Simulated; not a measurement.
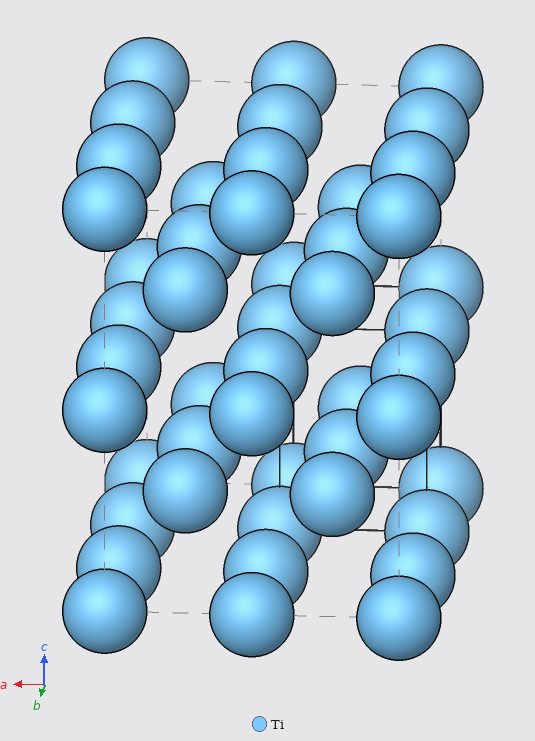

We look at a spheres-only model of the crystal from a general direction. Shown are 2×3×2 repeats of the conventional unit cell, one of them outlined in solid lines.

- The element is titanium.
- The symmetry is that of Immm (No. 71), on a body-centred orthorhombic lattice.
- The cell holds two atoms.
- Ti sits among twelve Ti in a distorted cuboctahedral arrangement.

Starting structure: a structure based on an entry of the Crystallography Open Database. Later steps of the study changed the cell or its atoms. It was set up as input for a calculation with the program.

Timing: the PBE cell relaxation behind this (2 atoms in its input) was stopped at its time limit after 1.9 min of wall time on one thread (processor not recorded). The program was a development build.
